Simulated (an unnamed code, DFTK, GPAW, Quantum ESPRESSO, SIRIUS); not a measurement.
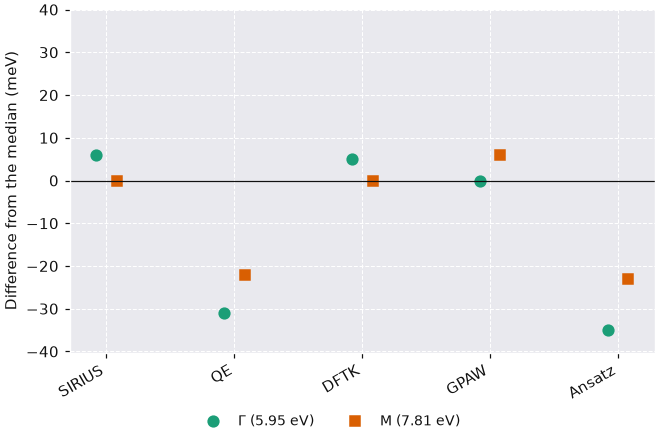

Direct gap at each named k point, for SiO2, space group P6_222, 9 atoms in the cell; a = 5.061 Å, c = 5.541 Å (hexagonal axes). Five programs ran PBE (no spin polarisation, no spin-orbit coupling) on the same cell and 6×6×5 k mesh. The plot shows each result less the median of the plane-wave runs, which the legend gives. The cell is at 5 GPa in the unnamed code. The smallest gap over all k points computed is less than these values: 5.71 eV in the unnamed code, from the valence top at a point off the named ones to the conduction bottom at Γ.

How well do the programs agree?

Answer. The plane-wave programs (unnamed code, Quantum ESPRESSO, DFTK, SIRIUS and GPAW) agree within 42 meV at these points.

| program | kind | valence electrons | Γ (eV) | M (eV) |
| --- | --- | --- | --- | --- |
| SIRIUS | plane waves | 48 | 5.952 | 7.806 |
| Quantum ESPRESSO | plane waves | 48 | 5.915 | 7.784 |
| DFTK | plane waves | 48 | 5.951 | 7.806 |
| GPAW | plane waves | 48 | 5.946 | 7.812 |
| unnamed code | plane waves | 48 | 5.911 | 7.783 |

Settings. PseudoDojo 0.4.1 PBE standard (scalar relativistic), 1152 eV cutoff, Fermi-Dirac smearing of 0.05 eV (SIRIUS). SSSP 1.3 efficiency PBE, 748 eV cutoff, Fermi-Dirac smearing of 0.05 eV (Quantum ESPRESSO 7.5). dojo.nc.sr.pbe.v0_4_1.standard.upf (PBE), 1143 eV cutoff, Fermi-Dirac smearing of 0.05 eV (DFTK 0.8.2). GPAW PAW data sets (gpaw-data 1.2.1), 800 eV cutoff, Fermi-Dirac smearing of 0.05 eV (GPAW). Unnamed-code PAW, 420 eV cutoff, Fermi-Dirac smearing of 0.05 eV (unnamed code).

LDA, GGA and most meta-GGA functionals understate gaps. The usual form of SiO2 is α-quartz.

Wall times with 9 atoms in the input: PBE single point in the unnamed code, 3.4 s on 4 threads. The hosts were shared with other jobs. The unnamed code was a development build.
